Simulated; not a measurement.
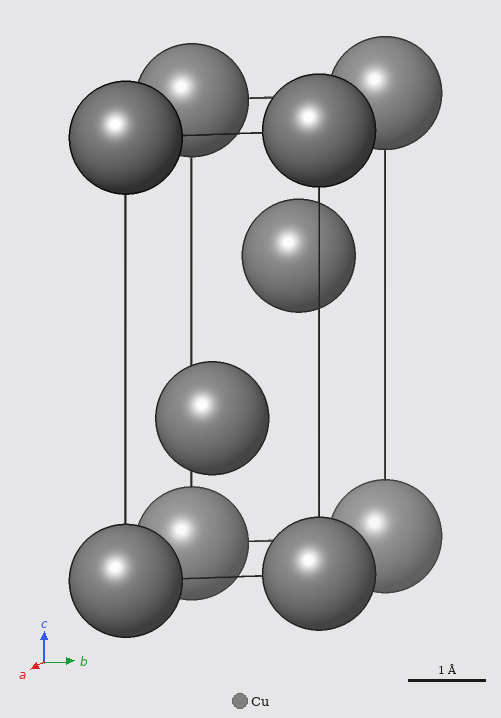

View slightly off an axis, drawn as a spheres-only model. The conventional unit cell is drawn as a box.

Lattice: a = 2.56 Å, b = 2.56 Å, c = 5.90 Å, α = 90.00°, β = 90.00°, γ = 120.00°.

> Determine the atoms per cell.

3 (copper), counting shared atoms by their share.

> What kind of lattice is this?

Rhombohedral (trigonal R) lattice; the crystal system is trigonal.

> Determine the space group.

R-3m (No. 166), with Cu on 3a.

Its origin is a structure as deposited in the Crystallography Open Database. The cell was then strained or its atoms displaced on purpose. The program was used for an electronic-structure calculation on it.

Cost: the PBEsol single point behind this took 24 s of wall time on one thread (processor not recorded). The program was a development build.
